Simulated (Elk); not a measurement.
## TiGa: single-point calculation

TiGa (8 atoms in the cell), computed with DFT, LDA (Perdew-Wang), all-electron APW+lo, core hole, Dirac cores, scalar-relativistic bands, no spin polarisation (Elk 11.2.3 (patched build)).

The structure derives from a Materials Project entry. It belongs to a series of runs on one base structure; here: hole of 0.5 electron in 1s of atom 5 (Ga).

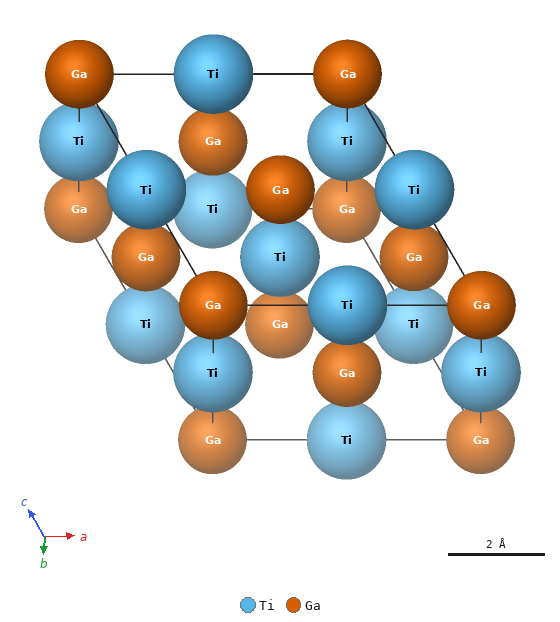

Fig. 1: The structure as given in the input (spheres-only view of the cell of the calculation, seen at an oblique angle). An atom can appear more than once, as a periodic image.

## Key numbers

| quantity | value |
| --- | --- |
| outcome | converged |
| space group (tolerance 0.01 Å) | P4/mmm (123) |
| total energy | −10984.341407 hartree |
| Fermi energy | 0.293907 hartree |
| hardware | 2 threads of AMD EPYC (Zen 3), 32 GiB of memory available, shared host |
| wall time | 51 s (CPU time 100 s) |
| peak memory | 0.15 GiB |

Warnings of the run: core states of species 2 leak from the muffin-tin; core states of species 3 leak from the muffin-tin.

## Input (elk.in)
```
tasks
  0

xctype
  3

rgkmax
  7.0

gmaxvr
  12.0

lmaxapw
  8

lmaxo
  6

lmaxi
  3

nrmtscf
  1.5

nempty
  5

epspot
  1e-06

epsengy
  1e-05

maxscl
  120

lradstp
  4

swidth
  0.003

sppath
  './'

avec
  -5.28360014943 5.28360014943 7.46987575911
  5.28360014943 -5.28360014943 7.46987575911
  5.28360014943 5.28360014943 -7.46987575911

atoms
  3
  'Ti.in'
  4
  0.500000000000 0.000000000000 0.000000000000   0.000 0.000 0.000
  0.000000000000 0.500000000000 0.000000000000   0.000 0.000 0.000
  0.000000000000 0.000000000000 0.500000000000   0.000 0.000 0.000
  0.500000000000 0.500000000000 0.500000000000   0.000 0.000 0.000
  'Ga_h1.in'
  1
  0.000000000000 0.000000000000 0.000000000000   0.000 0.000 0.000
  'Ga.in'
  3
  0.500000000000 0.500000000000 0.000000000000   0.000 0.000 0.000
  0.500000000000 0.000000000000 0.500000000000   0.000 0.000 0.000
  0.000000000000 0.500000000000 0.500000000000   0.000 0.000 0.000

ngridk
  7 7 7
```

## Species file Ti.in
```
 'Ti'                                       : spsymb
 'titanium'                                 : spname
  -22.0000                                  : spzn
   87256.20317                              : spmass
  0.426401E-06    2.5000    49.1981    500    : rminsp, rmt, rmaxsp, nrmt
   9                                        : nstsp
   1   0   1   2.00000  T                   : nsp, lsp, ksp, occsp, spcore
   2   0   1   2.00000  T
   2   1   1   2.00000  T
   2   1   2   4.00000  T
   3   0   1   2.00000  F
   3   1   1   2.00000  F
   3   1   2   4.00000  F
   3   2   2   2.00000  F
   4   0   1   2.00000  F
   1                                        : apword
    0.1500   0  F                           : apwe0, apwdm, apwve
   0                                        : nlx
   5                                        : nlorb
   0   2                                    : lorbl, lorbord
    0.1500   0  F                           : lorbe0, lorbdm, lorbve
    0.1500   1  F
   1   2                                    : lorbl, lorbord
    0.1500   0  F                           : lorbe0, lorbdm, lorbve
    0.1500   1  F
   2   2                                    : lorbl, lorbord
    0.1500   0  F                           : lorbe0, lorbdm, lorbve
    0.1500   1  F
   0   2                                    : lorbl, lorbord
    0.1500   0  F                           : lorbe0, lorbdm, lorbve
   -2.2872   0  T
   1   2                                    : lorbl, lorbord
    0.1500   0  F                           : lorbe0, lorbdm, lorbve
   -1.4164   0  T
```

## Species file Ga.in
```
 'Ga'                                       : spsymb
 'gallium'                                  : spname
  -31.0000                                  : spzn
   127097.2539                              : spmass
  0.359211E-06    2.5000    55.5610    500    : rminsp, rmt, rmaxsp, nrmt
  11                                        : nstsp
   1   0   1   2.00000  T                   : nsp, lsp, ksp, occsp, spcore
   2   0   1   2.00000  T
   2   1   1   2.00000  T
   2   1   2   4.00000  T
   3   0   1   2.00000  T
   3   1   1   2.00000  T
   3   1   2   4.00000  T
   3   2   2   4.00000  F
   3   2   3   6.00000  F
   4   0   1   2.00000  F
   4   1   1   1.00000  F
   1                                        : apword
    0.1500   0  F                           : apwe0, apwdm, apwve
   0                                        : nlx
   4                                        : nlorb
   0   2                                    : lorbl, lorbord
    0.1500   0  F                           : lorbe0, lorbdm, lorbve
    0.1500   1  F
   1   2                                    : lorbl, lorbord
    0.1500   0  F                           : lorbe0, lorbdm, lorbve
    0.1500   1  F
   2   2                                    : lorbl, lorbord
    0.1500   0  F                           : lorbe0, lorbdm, lorbve
    0.1500   1  F
   2   2                                    : lorbl, lorbord
    0.1500   0  F                           : lorbe0, lorbdm, lorbve
   -0.7036   0  T
```

Run as:
```bash
OMP_NUM_THREADS=2 elk
```

## Standard output
```
┌─────────────────────────────────┐
│ Elk code version 11.2.3 started │
└─────────────────────────────────┘

┌──────────────────┐
│ Current task : 0 │
└──────────────────┘

Warning(gndstate): core states of species 2 leak from the muffin-tin :   0.3147941405E-03

Warning(gndstate): core states of species 3 leak from the muffin-tin :   0.4715457507E-03

┌──────────────────┐
│ Elk code stopped │
└──────────────────┘
```

## INFO.OUT (set-up, first and last loops)
```
┌─────────────────────────┐
│ Elk code version 11.2.3 │
└─────────────────────────┘

All units are atomic (Hartree, Bohr, etc.)

┌─────────────────────────────────────────────────┐
│ Ground-state run starting from atomic densities │
└─────────────────────────────────────────────────┘

Lattice vectors :
  -5.283600149       5.283600149       7.469875759
   5.283600149      -5.283600149       7.469875759
   5.283600149       5.283600149      -7.469875759

Reciprocal lattice vectors :
 -0.5849676094E-17  0.5945931874      0.4205682604
  0.5945931874     -0.5849676094E-17  0.4205682604
  0.5945931874      0.5945931874      0.1764864086E-17

Unit cell volume      :    834.1290711
Brillouin zone volume :   0.2973762959

Muffin-tin inner radius fraction :   0.1000000000E-01

Nuclei treated as point charges

Species : 1 (Ti)
 parameters loaded from : Ti.in
 name : titanium
 nuclear charge    :   -22.00000000
 electronic charge :    22.00000000
 atomic mass :    87256.20317
 muffin-tin radius :    2.500000000
 number of radial points in muffin-tin :    749
 inner part over the whole radius :   0.9879141940E-02
 number on inner part of muffin-tin    :    533
 approximate nuclear radius :   0.6805665174E-04
 number of mesh points to nuclear radius :    257
 atomic positions (lattice), magnetic fields (Cartesian) :
  1 :   0.50000000  0.00000000  0.00000000    0.00000000  0.00000000  0.00000000
  2 :   0.00000000  0.50000000  0.00000000    0.00000000  0.00000000  0.00000000
  3 :   0.00000000  0.00000000  0.50000000    0.00000000  0.00000000  0.00000000
  4 :   0.50000000  0.50000000  0.50000000    0.00000000  0.00000000  0.00000000

Species : 2 (Ga_h1)
 parameters loaded from : Ga_h1.in
 name : gallium
 nuclear charge    :   -31.00000000
 electronic charge :    31.00000000
 atomic mass :    127097.2539
 muffin-tin radius :    2.500000000
 number of radial points in muffin-tin :    749
 inner part over the whole radius :   0.9401884841E-02
 number on inner part of muffin-tin    :    533
 approximate nuclear radius :   0.7562051033E-04
 number of mesh points to nuclear radius :    267
 atomic positions (lattice), magnetic fields (Cartesian) :
  1 :   0.00000000  0.00000000  0.00000000    0.00000000  0.00000000  0.00000000

Species : 3 (Ga)
 parameters loaded from : Ga.in
 name : gallium
 nuclear charge    :   -31.00000000
 electronic charge :    31.00000000
 atomic mass :    127097.2539
 muffin-tin radius :    2.500000000
 number of radial points in muffin-tin :    749
 inner part over the whole radius :   0.9401884841E-02
 number on inner part of muffin-tin    :    533
 approximate nuclear radius :   0.7562051033E-04
 number of mesh points to nuclear radius :    267
 atomic positions (lattice), magnetic fields (Cartesian) :
  1 :   0.50000000  0.50000000  0.00000000    0.00000000  0.00000000  0.00000000
  2 :   0.50000000  0.00000000  0.50000000    0.00000000  0.00000000  0.00000000
  3 :   0.00000000  0.50000000  0.50000000    0.00000000  0.00000000  0.00000000

Total number of atoms per unit cell :    8
Total muffin-tin volume :    523.5987756
 ratio of muffin-tin to unit cell volume :   0.6277191310

Spin treatment :
 spin-unpolarised

Number of Bravais lattice symmetries :   16
Number of crystal symmetries         :   16
Crystal has inversion symmetry
Real symmetric eigensolver will be used

k-point grid :      7     7     7
k-point offset :    0.000000000       0.000000000       0.000000000
k-point set is reduced with full crystal symmetry group
Total number of k-points :       40

Muffin-tin radius times maximum |G+k| :    7.000000000
 using average radius
Maximum |G+k| for APW functions       :    2.800000000
Maximum (1/2)|G+k|²                   :    3.920000000
Maximum |G| for potential and density :    12.00000000
Constant for pseudocharge density :    8
 order of it for each species :   15  15  15
 order of it for pair densities of each species (exact exchange by exxq0 0: 15) :   10  10  10
Radial integration step length :    4

G-vector grid sizes :     42    42    42
Number of G-vectors :    24309

Maximum angular momentum used for
 APW functions            :    8
 outer part of muffin-tin :    6
 inner part of muffin-tin :    3

Total nuclear charge    :   -212.0000000
Total core charge       :    111.5000000
Total valence charge    :    100.5000000
Total excess charge     :    0.000000000
Total electronic charge :    212.0000000

Effective Wigner radius, rₛ :   0.9793462448

Number of empty states         :     40
Total number of valence states :     91
Total number of core states    :    112

Third-order local-orbitals added for an l without core states : T
Total number of local-orbitals :    148

Exchange-correlation functional :      3     0     0
 Perdew-Wang/Ceperley-Alder, Phys. Rev. B 45, 13244 (1992)
 gradient requirement :    0
 local density approximation (LDA)

Smearing type :    3
 Fermi-Dirac
Smearing width :   0.3000000000E-02
Effective electronic temperature (K) :    947.3250744

Mixing type :    3
 Broyden mixing, J. Phys. A: Math. Gen. 17, L317 (1984)

Kohn-Sham potential initialised from atomic data

┌──────────────────────────────┐
│ Self-consistent loop started │
└──────────────────────────────┘

┌─────────────────┐
│ Loop number : 1 │
└─────────────────┘

Energies :
 Fermi                       :     0.19479184147288
 sum of occupied eigenvalues :     -6284.8549858225
 electron kinetic            :      11146.868250948
 core electron kinetic       :      10331.131430483
 Coulomb                     :     -21684.242385707
 Coulomb potential           :     -16843.699743087
 nuclear-nuclear             :     -1748.2115273855
 electron-nuclear            :     -23084.062758351
 Hartree                     :      3148.0319000290
 Madelung                    :     -13262.392514164
 xc potential                :     -588.02349368295
 exchange                    :     -429.53582675935
 correlation                 :     -18.282308693510
 electron entropic           :    -0.36575044064249E-02
 total energy                :     -10985.195927717

Charges :
 core                        :    111.5000000
 valence                     :    100.5000000
 interstitial                :    9.163555922
 muffin-tins (core leakage)
  species : 1 (Ti)
   atom 1                    :    20.70322473     ( -0.7655372602E-06)
   atom 2                    :    20.70322473     ( -0.7655372602E-06)
   atom 3                    :    20.70322473     ( -0.7655372602E-06)
   atom 4                    :    20.70322473     ( -0.7655372602E-06)
  species : 2 (Ga_h1)
   atom 1                    :    29.94696396     (  0.3391254652E-03)
  species : 3 (Ga)
   atom 1                    :    30.02748473     (  0.5133843221E-03)
   atom 2                    :    30.02454823     (  0.5139465920E-03)
   atom 3                    :    30.02454823     (  0.5139465920E-03)
 total in muffin-tins        :    202.8364441
 total calculated charge     :    211.9966990
 total charge                :    212.0000000
 error                       :   0.3300999508E-02

┌─────────────────┐
│ Loop number : 2 │
└─────────────────┘

Energies :
 Fermi                       :     0.19568440767086
 sum of occupied eigenvalues :     -6284.8891922671
 electron kinetic            :      11146.825943906
 core electron kinetic       :      10331.324327390
 Coulomb                     :     -21684.556943260
 Coulomb potential           :     -16843.604819234
 nuclear-nuclear             :     -1748.2115273855
 electron-nuclear            :     -23084.778051424
 Hartree                     :      3148.4326355499
 Madelung                    :     -13262.754533643
 xc potential                :     -588.11031693880
 exchange                    :     -429.55680171598
 correlation                 :     -18.282790451593
 electron entropic           :    -0.36754457295236E-02
 total energy                :     -10985.574266967

Charges :
 core                        :    111.5000000
 valence                     :    100.5000000
 interstitial                :    9.159906548
 muffin-tins (core leakage)
  species : 1 (Ti)
   atom 1                    :    20.70133526     ( -0.7655371643E-06)
   atom 2                    :    20.70133526     ( -0.7655371643E-06)
   atom 3                    :    20.70133526     ( -0.7655371643E-06)
   atom 4                    :    20.70133526     ( -0.7655371643E-06)
  species : 2 (Ga_h1)
   atom 1                    :    29.94927084     (  0.3385978528E-03)
  species : 3 (Ga)
   atom 1                    :    30.03041104     (  0.5123501097E-03)
   atom 2                    :    30.02753526     (  0.5129020899E-03)
   atom 3                    :    30.02753526     (  0.5129020899E-03)
 total in muffin-tins        :    202.8400935
 total calculated charge     :    211.9967049
 total charge                :    212.0000000
 error                       :   0.3295055500E-02

RMS change in Kohn-Sham potential (target) :   0.7944222963E-01 (  0.1000000000E-05)
Absolute change in total energy (target)   :   0.3783392503     (  0.1000000000E-04)

[... loops left out ...]

┌──────────────────┐
│ Loop number : 18 │
└──────────────────┘

Energies :
 Fermi                       :     0.29390705984119
 sum of occupied eigenvalues :     -6272.8850755471
 electron kinetic            :      11159.984089819
 core electron kinetic       :      10332.875678224
 Coulomb                     :     -21695.621213753
 Coulomb potential           :     -16838.873486710
 nuclear-nuclear             :     -1748.2115273855
 electron-nuclear            :     -23111.437448697
 Hartree                     :      3164.0277623293
 Madelung                    :     -13276.184470398
 xc potential                :     -593.99567865593
 exchange                    :     -430.39482872958
 correlation                 :     -18.304682083917
 electron entropic           :    -0.47719782528898E-02
 total energy                :     -10984.341406726

Charges :
 core                        :    111.5000000
 valence                     :    100.5000000
 interstitial                :    8.917234173
 muffin-tins (core leakage)
  species : 1 (Ti)
   atom 1                    :    20.66122084     ( -0.7655433496E-06)
   atom 2                    :    20.66122084     ( -0.7655433496E-06)
   atom 3                    :    20.66122084     ( -0.7655433496E-06)
   atom 4                    :    20.66122084     ( -0.7655433496E-06)
  species : 2 (Ga_h1)
   atom 1                    :    30.03421951     (  0.3147941418E-03)
  species : 3 (Ga)
   atom 1                    :    30.13354831     (  0.4712672329E-03)
   atom 2                    :    30.13505732     (  0.4715457524E-03)
   atom 3                    :    30.13505732     (  0.4715457524E-03)
 total in muffin-tins        :    203.0827658
 total calculated charge     :    211.9969566
 total charge                :    212.0000000
 error                       :   0.3043404277E-02

RMS change in Kohn-Sham potential (target) :   0.2319386199E-08 (  0.1000000000E-05)
Absolute change in total energy (target)   :   0.5588586646E-05 (  0.1000000000E-04)

Convergence targets achieved

┌──────────────────┐
│ Loop number : 19 │
└──────────────────┘

Energies :
 Fermi                       :     0.29390706009590
 sum of occupied eigenvalues :     -6272.8850754591
 electron kinetic            :      11159.984089951
 core electron kinetic       :      10332.875678296
 Coulomb                     :     -21695.621213837
 Coulomb potential           :     -16838.873486804
 nuclear-nuclear             :     -1748.2115273855
 electron-nuclear            :     -23111.437448775
 Hartree                     :      3164.0277623239
 Madelung                    :     -13276.184470435
 xc potential                :     -593.99567860627
 exchange                    :     -430.39482873093
 correlation                 :     -18.304682083875
 electron entropic           :    -0.47719782491955E-02
 total energy                :     -10984.341406679

Charges :
 core                        :    111.5000000
 valence                     :    100.5000000
 interstitial                :    8.917234178
 muffin-tins (core leakage)
  species : 1 (Ti)
   atom 1                    :    20.66122084     ( -0.7655428362E-06)
   atom 2                    :    20.66122084     ( -0.7655428362E-06)
   atom 3                    :    20.66122084     ( -0.7655428362E-06)
   atom 4                    :    20.66122084     ( -0.7655428362E-06)
  species : 2 (Ga_h1)
   atom 1                    :    30.03421951     (  0.3147941405E-03)
  species : 3 (Ga)
   atom 1                    :    30.13354831     (  0.4712672364E-03)
   atom 2                    :    30.13505732     (  0.4715457507E-03)
   atom 3                    :    30.13505732     (  0.4715457507E-03)
 total in muffin-tins        :    203.0827658
 total calculated charge     :    211.9969566
 total charge                :    212.0000000
 error                       :   0.3043404280E-02

┌──────────────────────────────┐
│ Self-consistent loop stopped │
└──────────────────────────────┘

Warning : core states of species 2 leak from the muffin-tin :   0.3147941405E-03

Warning : core states of species 3 leak from the muffin-tin :   0.4715457507E-03

Wrote STATE.OUT
```

## File EVALCORE.OUT
```
Species :    1 (Ti), atom :    1
 n =  1, l =  0, k =  1 :   -177.9115043
 n =  2, l =  0, k =  1 :   -19.15719061
 n =  2, l =  1, k =  1 :   -15.93604930
 n =  2, l =  1, k =  2 :   -15.72448216

Species :    1 (Ti), atom :    2
 n =  1, l =  0, k =  1 :   -177.9115043
 n =  2, l =  0, k =  1 :   -19.15719061
 n =  2, l =  1, k =  1 :   -15.93604930
 n =  2, l =  1, k =  2 :   -15.72448216

Species :    1 (Ti), atom :    3
 n =  1, l =  0, k =  1 :   -177.9115043
 n =  2, l =  0, k =  1 :   -19.15719061
 n =  2, l =  1, k =  1 :   -15.93604930
 n =  2, l =  1, k =  2 :   -15.72448216

Species :    1 (Ti), atom :    4
 n =  1, l =  0, k =  1 :   -177.9115043
 n =  2, l =  0, k =  1 :   -19.15719061
 n =  2, l =  1, k =  1 :   -15.93604930
 n =  2, l =  1, k =  2 :   -15.72448216

Species :    2 (Ga_h1), atom :    1
 n =  1, l =  0, k =  1 :   -381.3852382
 n =  2, l =  0, k =  1 :   -47.28091474
 n =  2, l =  1, k =  1 :   -42.33574458
 n =  2, l =  1, k =  2 :   -41.26524553
 n =  3, l =  0, k =  1 :   -5.228459358
 n =  3, l =  1, k =  1 :   -3.535685259
 n =  3, l =  1, k =  2 :   -3.393062037

Species :    3 (Ga), atom :    1
 n =  1, l =  0, k =  1 :   -374.6557160
 n =  2, l =  0, k =  1 :   -45.81873635
 n =  2, l =  1, k =  1 :   -40.55347729
 n =  2, l =  1, k =  2 :   -39.53944066
 n =  3, l =  0, k =  1 :   -4.945250136
 n =  3, l =  1, k =  1 :   -3.243384295
 n =  3, l =  1, k =  2 :   -3.109577562

Species :    3 (Ga), atom :    2
 n =  1, l =  0, k =  1 :   -374.6564690
 n =  2, l =  0, k =  1 :   -45.81943572
 n =  2, l =  1, k =  1 :   -40.55418298
 n =  2, l =  1, k =  2 :   -39.54014572
 n =  3, l =  0, k =  1 :   -4.946043703
 n =  3, l =  1, k =  1 :   -3.244185450
 n =  3, l =  1, k =  2 :   -3.110382179

Species :    3 (Ga), atom :    3
 n =  1, l =  0, k =  1 :   -374.6564690
 n =  2, l =  0, k =  1 :   -45.81943572
 n =  2, l =  1, k =  1 :   -40.55418298
 n =  2, l =  1, k =  2 :   -39.54014572
 n =  3, l =  0, k =  1 :   -4.946043703
 n =  3, l =  1, k =  1 :   -3.244185450
 n =  3, l =  1, k =  2 :   -3.110382179
```

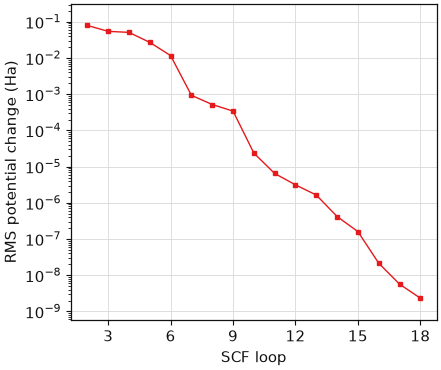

Fig. 2: Convergence of the self-consistent field: RMS potential change against the SCF loop. The residual falls at every step.
